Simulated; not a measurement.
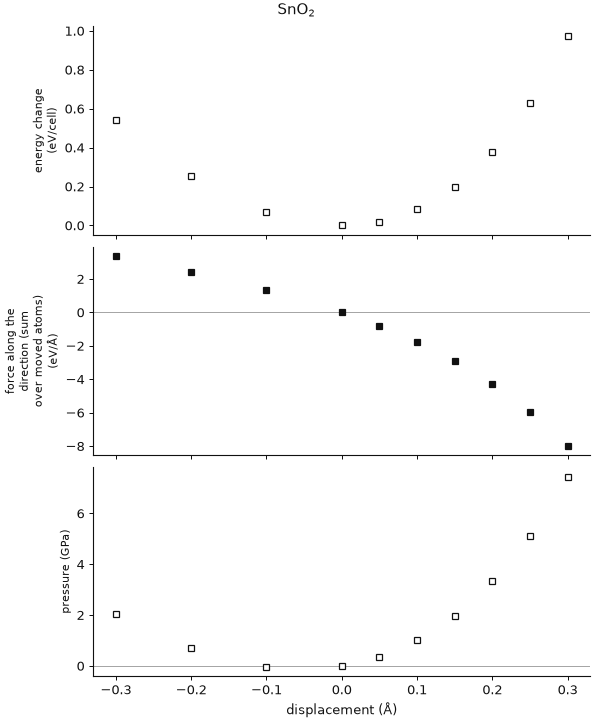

The figure shows the energy change, force along the direction (sum over moved atoms) and pressure against displacement for SnO₂, space group P4_2/mnm (No. 136).

Cell as given: a = 4.828 Å, b = 4.828 Å, c = 3.238 Å, α = 90.00°, β = 90.00°, γ = 90.00°; 6 atoms.

Method: one atom of a crystal moved along a line, all else fixed, by plane-wave density functional theory with PAW datasets, free energies less that of the undisturbed cell, pressure positive in compression; scalar-relativistic. Level: PBE, no spin polarisation.

```json
{"setting": "wave cutoff", "value": "420 eV"}
{"setting": "k mesh", "value": "6×6×8"}
{"setting": "occupations", "value": "Gaussian"}
{"setting": "smearing width", "value": "0.05 eV"}
{"setting": "k shift", "value": "(0, 0, 0) (mesh steps)"}
{"setting": "start", "value": "relaxed"}
{"setting": "moved atom", "value": "3"}
{"setting": "direction", "value": "(0.4469, 0.4469, -0.775) (Cartesian unit vector)"}
```

The numbers behind the figure:

```
displacement (Å)  energy change (eV/cell)  force along the direction (sum over moved atoms) (eV/Å)  pressure (GPa)
           -0.30                   0.5442                                                      3.4           2.057
           -0.20                   0.2557                                                      2.4           0.713
           -0.10                   0.0684                                                      1.3          -0.023
            0.00                   0.0000                                                      0.0           0.001
            0.05                   0.0198                                                     -0.8           0.366
            0.10                   0.0832                                                     -1.8           1.012
            0.15                   0.1984                                                     -2.9           1.984
            0.20                   0.3757                                                     -4.3           3.335
            0.25                   0.6288                                                     -5.9           5.129
            0.30                   0.9749                                                     -8.0           7.441
```

Timing: 10 of the runs behind this (PBE single point; inputs of 6 atoms) took 9.7 to 26 s of wall time each (median 23 s), on one thread of Arm Neoverse V1. Launch command: `dft run input.yaml --threads 1 --pin off --max-ram 2560MiB --backend cpu --events-out ev --progress --plain --runs-dir out`. The hosts were shared, and the program was a development build.
